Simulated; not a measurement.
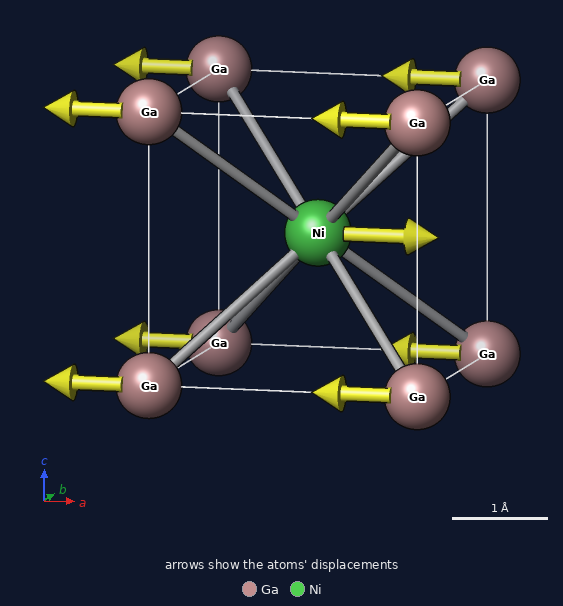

The lowest optical mode of a crystal of GaNi, space group Pm-3m (No. 221), at the zone centre. The yellow arrows are the displacements of the atoms (eigenvector over the root of the mass), of arbitrary overall length and sign. A ball-and-stick model of the cell of the calculation, seen slightly off an axis.

Method: DFT PBE, scalar-relativistic, plane waves, PAW.

The input:
```yaml
crystal:
  lattice:
    - [2.9199046434, 0.0, 0.0]
    - [0.0, 2.9199046434, 0.0]
    - [0.0, 0.0, 2.9199046434]
  atoms:
    - { symbol: Ga, position: [0.0, 0.0, 0.0] }
    - { symbol: Ni, position: [0.5, 0.5, 0.5] }
basis:
  ecutwfc: 420
kpoints:
  mp_grid: { grid: [20, 20, 20] }
hamiltonian:
  xc: pbe
scf:
  occupations: { method: fermi_dirac, width: 0.15 }
output:
  eigenvalues: true
phonons:
  method: dfpt
  eigenvectors: true
```

Command:
```bash
dft run input.yaml --threads 1 --pin off --max-ram 2560MiB --backend cpu --events-out ev --progress --plain --runs-dir out
```

The frequencies depend somewhat on the k-mesh and the smearing.

Is the structure stable against all modes at this point?

Yes: this softest mode has a real frequency, and so have all others here. That speaks for this wave vector alone: the rest of the zone isn't judged here. This is the T₁u mode (triply degenerate; one member of the set is drawn) at 24.3 meV, the only optical level, infrared-active by symmetry. The Ni sublattice moves against the Ga sublattice, along a; the kinetic energy is shared as Ni 54 %, Ga 46 %. In this calculation the crystal has no gap, so free carriers would screen its infrared response.

Limits of the set-up: an element that often carries a moment was run without spin polarisation.

Run time: the PBE phonon run behind this took 46 s (wall time) on one thread of Intel Xeon 6975P-C (Granite Rapids), with a peak memory of 1.4 GiB. The host was shared with other jobs. The program was a development build.
